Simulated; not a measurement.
**Geometry relaxation, with input and output: InGaP$_{2}$ (part 2 of 2)**

InGaP$_{2}$ (P3m1, 8 atoms in the cell); DFT PBE, scalar-relativistic, plane waves, PAW; cutoff 420 eV, 10×6×6 k-mesh, Gaussian smearing of 0.01 eV. The structure derives from a Materials Project entry. The run did not end well. It belongs to a series of runs on one base structure; here: 2 of 4 In sites taken by Ga, cell and atoms relaxed.

Geometry of the input (Å; fractional positions):
```
-4.0445  0.0000  0.0000
0.0000  0.0000  -6.6488
0.0000  -7.0053  0.0000
Ga 1.0000  0.4997  0.3333
Ga 0.5000  0.4997  0.8333
In 0.5000  0.9997  0.1667
In 1.0000  0.9997  0.6667
P  1.0000  0.1253  0.3333
P  0.5000  0.1253  0.8333
P  0.5000  0.6253  0.1667
P  1.0000  0.6253  0.6667
```

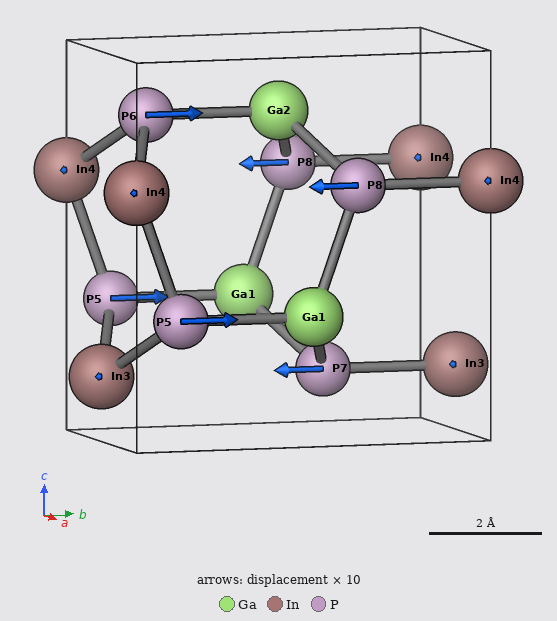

**Figure 1.** The starting structure with the displacements (without the part carried along by the change of the cell) as blue arrows, magnified 10 times (ball-and-stick view of the cell of the calculation, seen slightly off an axis). The run was cut off at its time limit before it had confirmed the relaxation, so the last structure need not be the relaxed one. The largest moves relative to the cell, 0.11 Å, are those of P5 and P6. Largest moves by element: P 0.11 Å, In 0.01 Å. Ga stays in place. Cell: a 4.045 → 4.042 Å (−0.1 %), b 6.649 → 6.682 Å (+0.5 %), c 7.005 → 7.000 Å (−0.1 %). Volume +0.4 %. Among the contacts that change: Ga1–P5 2.490 → 2.391 Å, In3–P7 2.490 → 2.582 Å, In3–P5 2.480 → 2.523 Å, Ga1–P7 2.480 → 2.451 Å. Among the angles that change: In3–P6–In4 109.3° → 106.4°, P5–In3–P5 109.3° → 106.4°, P5–In3–P7 109.7° → 112.4°. The space group stays P3m1 (No. 156). The energy falls by 0.257 eV per cell of the calculation in 3 geometry steps. Largest force component: 1.3 eV/Å at the start, 0.021 eV/Å at the end. The pressure goes from 0.98 to −0.01 GPa. (Atoms are counted from 1 in the order of the input.)

```
preconditioner: auto → Resta (q_TF=auto, 2.323 Å⁻¹)  ε∞=3.9  [insulator: Δε(μ)=0.495 eV  Ē_g=13.408 eV  σ=0.010 eV  W_gap=1.00  n_scr=38 (ndim 8)  ℏωp=22.9 eV  f_vac=0.028  D(μ)=0.00/eV (n_scr^D=0)  ε∞_Penn≈3.9]
Step cancelled. What follows is not a result of the run: it is the report of the last solve that finished, which converged after 4 SCF iterations.
Free energy (F): -21786.780207 eV
Harris-Foulkes:  -21786.780207 eV  (|F-HF|=5.41e-8)
Internal energy: -21786.780207 eV  (E = F + TS)
E sigma→0 (E₀):  -21786.780207 eV
Fermi energy:    6.952519 eV
--- Per-component energies (eV) ---
  E_band       = -250.300677
  E_kinetic    = 994.968419
  E_local      = -7340.009400  (includes V_loc(G=0)·N_el)
  E_nonlocal   = 1720.867501
  E_hartree    = 3196.787484
  E_xc         = -812.135064
  E_vxc        = -554.338345  (∫ρ·V_xc dr)
  E_paw        = -14568.530123  (= ΣΔE_a)
  E_vpaw       = -1465.332872  (= ΣTr[D̂ρ^β])
  E_aug_tail   = -0.000143  (compensation charges beyond the density's cutoff)
  E_ewald      = -4978.728882
  E_smearing   = -0.000000  (= −TS)
  E_closure    = -0.000000  (closes the sum)
  Σ components = -21786.780207   (vs F -21786.780207, Δ=0.00e0)
--- Forces (eV/Å), atoms counted from 1 ---
  atom   1  Ga    -0.00000000    -0.00003745     0.01832446
  atom   2  Ga    -0.00000000    -0.00003745     0.01832446
  atom   3  In    -0.00000000     0.00000672     0.01230937
  atom   4  In    -0.00000000     0.00000672     0.01230937
  atom   5  P      0.00000000     0.00001036    -0.02112001
  atom   6  P      0.00000000     0.00001036    -0.02112001
  atom   7  P      0.00000000     0.00002022    -0.00948552
  atom   8  P      0.00000000     0.00002022    -0.00948552
  max |Σ_I F_I| component: 5.66e-5 eV/Å
--- Stress (GPa, compression-positive) ---
       -0.006722       0.000000       0.000000
        0.000000      -0.006809      -0.000000
        0.000000      -0.000000      -0.132733
  P = ⅓ Tr σ = -0.0488 GPa (-0.488 kbar)
--- Band table (eV; the first three rows and the last of 120) ---
  k-point 0: bands = ["-8.0688", "-8.0604", "-8.0259", "-8.0071", "-8.0071", "-7.9857", "-7.9588", "-7.9481", "-7.9480", "-7.9417", "-7.6533", "-7.5678", "-7.5136", "-7.5135", "-7.4737", "-7.4580", "-7.4036", "-7.3735", "-7.3735", "-7.3476", "-5.1664", "-3.4682", "-3.3904", "-2.6543", "0.4087", "0.5470", "1.5972", "2.9530", "4.1756", "4.5102", "5.4655", "5.4658", "5.6567", "6.3860", "6.7055", "6.7057", "7.1993", "8.1225", "8.2296", "9.3000", "10.3152", "10.3749", "10.3752", "10.7229"]
  k-point 1: bands = ["-8.0673", "-8.0600", "-8.0254", "-8.0092", "-8.0054", "-7.9867", "-7.9582", "-7.9489", "-7.9479", "-7.9425", "-7.6469", "-7.5697", "-7.5148", "-7.5088", "-7.4768", "-7.4604", "-7.4025", "-7.3762", "-7.3729", "-7.3508", "-5.0944", "-3.6962", "-3.3342", "-2.6254", "0.4415", "0.5832", "1.9175", "2.8683", "4.2403", "4.7344", "4.8620", "5.3418", "5.7163", "5.9682", "6.3607", "6.6255", "7.8340", "8.2756", "8.5501", "9.3184", "10.2478", "10.3859", "10.5284", "10.9028"]
  k-point 2: bands = ["-8.0638", "-8.0596", "-8.0237", "-8.0143", "-8.0009", "-7.9900", "-7.9564", "-7.9510", "-7.9474", "-7.9444", "-7.6290", "-7.5814", "-7.5116", "-7.4964", "-7.4862", "-7.4680", "-7.3986", "-7.3832", "-7.3707", "-7.3583", "-4.8839", "-4.1295", "-3.1747", "-2.7200", "0.6066", "0.6690", "2.5436", "2.9769", "3.8804", "4.4270", "4.8957", "5.0471", "5.2170", "5.8859", "6.1323", "6.4103", "8.4005", "8.4610", "9.0434", "9.3332", "10.3434", "10.5735", "10.8917", "11.1246"]
  k-point 119: bands = ["-8.0676", "-8.0676", "-8.0250", "-8.0250", "-7.9851", "-7.9851", "-7.9598", "-7.9598", "-7.9413", "-7.9413", "-7.6555", "-7.6555", "-7.4695", "-7.4695", "-7.4591", "-7.4591", "-7.4026", "-7.4026", "-7.3480", "-7.3480", "-3.2241", "-3.2241", "-2.9217", "-2.9217", "0.3181", "0.3181", "0.9244", "0.9244", "4.5350", "4.5350", "4.5387", "4.5387", "4.8516", "4.8516", "5.0893", "5.0893", "8.0654", "8.0654", "8.4581", "8.4581", "9.5938", "9.5938", "10.1248", "10.1248"]
End of that report.
Error: SIGTERM received: cancelled by the caller after 1 completed SCF iterations
```

Trajectory as extended XYZ (Å, eV, eV/Å), 4 frames, from step=1 to step=4:
```
8
Lattice="-4.0445 0.0000 0.0000 0.0000 0.0000 -6.6488 0.0000 -7.0053 0.0000" Properties=species:S:1:pos:R:3:forces:R:3 step=1 energy=-21786.52303 pressure_GPa=0.98
Ga   -4.0445   -2.3351   -3.3226    0.0000   0.0000   0.1259
Ga   -2.0223   -5.8377   -3.3226    0.0000   0.0000   0.1259
In   -2.0223   -1.1676   -6.6470    0.0000   0.0000  -0.1131
In   -4.0445   -4.6702   -6.6470    0.0000   0.0000  -0.1131
P    -4.0445   -2.3351   -0.8329    0.0000   0.0001  -1.2674
P    -2.0223   -5.8377   -0.8329    0.0000   0.0001  -1.2674
P    -2.0223   -1.1676   -4.1573    0.0000  -0.0001   1.2546
P    -4.0445   -4.6702   -4.1573    0.0000  -0.0001   1.2546
8
Lattice="-4.0646 0.0000 0.0000 0.0000 -0.0000 -6.6776 0.0000 -7.0398 -0.0000" Properties=species:S:1:pos:R:3:forces:R:3 step=2 energy=-21786.74905 pressure_GPa=-0.81
Ga   -4.0646   -2.3466   -3.3553    0.0000  -0.0001   0.2042
Ga   -2.0323   -5.8665   -3.3553    0.0000  -0.0001   0.2042
In   -2.0323   -1.1733   -6.6580    0.0000   0.0000  -0.0513
In   -4.0646   -4.6932   -6.6580    0.0000   0.0000  -0.0513
P    -4.0646   -2.3465   -0.9655    0.0000   0.0001   0.2514
P    -2.0323   -5.8664   -0.9655    0.0000   0.0001   0.2514
P    -2.0323   -1.1734   -4.0457    0.0000   0.0000  -0.4042
P    -4.0646   -4.6932   -4.0458    0.0000   0.0000  -0.4042
8
Lattice="-4.0455 0.0000 0.0000 0.0000 0.0000 -6.6894 0.0000 -7.0068 0.0000" Properties=species:S:1:pos:R:3:forces:R:3 step=3 energy=-21786.77903 pressure_GPa=-0.21
Ga   -4.0455   -2.3356   -3.3435    0.0000  -0.0001   0.0688
Ga   -2.0228   -5.8390   -3.3435    0.0000  -0.0001   0.0688
In   -2.0228   -1.1678   -6.6756    0.0000   0.0000   0.0296
In   -4.0455   -4.6712   -6.6756    0.0000   0.0000   0.0296
P    -4.0455   -2.3355   -0.9461    0.0000   0.0000  -0.0384
P    -2.0228   -5.8389   -0.9461    0.0000   0.0000  -0.0384
P    -2.0228   -1.1679   -4.0858    0.0000   0.0000  -0.0600
P    -4.0455   -4.6713   -4.0858    0.0000   0.0000  -0.0600
8
Lattice="-4.0419 0.0000 0.0000 0.0000 -0.0000 -6.6816 0.0000 -7.0005 -0.0000" Properties=species:S:1:pos:R:3:forces:R:3 step=4 energy=-21786.78021 pressure_GPa=-0.01
Ga   -4.0419   -2.3335   -3.3364    0.0000   0.0000   0.0183
Ga   -2.0209   -5.8337   -3.3364    0.0000   0.0000   0.0183
In   -2.0209   -1.1667   -6.6670    0.0000   0.0000   0.0123
In   -4.0419   -4.6669   -6.6670    0.0000   0.0000   0.0123
P    -4.0419   -2.3334   -0.9457    0.0000   0.0000  -0.0211
P    -2.0209   -5.8336   -0.9457    0.0000   0.0000  -0.0211
P    -2.0209   -1.1668   -4.0845    0.0000   0.0000  -0.0095
P    -4.0419   -4.6670   -4.0845    0.0000   0.0000  -0.0095
```

Outcome:

```csv
quantity,value
outcome,stopped at the time limit
space group (tolerance 0.01 Å),P3m1 (156)
final cell,"a = 4.042 Å, b = 6.682 Å, c = 7.000 Å, α = 90.00°, β = 90.00°, γ = 90.00°"
hardware,"1 thread of Arm Neoverse V2, 256 GiB of memory available, shared host"
wall time,9.1 min
peak memory,0.92 GiB
```

Diagnosis:

The run was cut off by its time limit, so the output is incomplete.
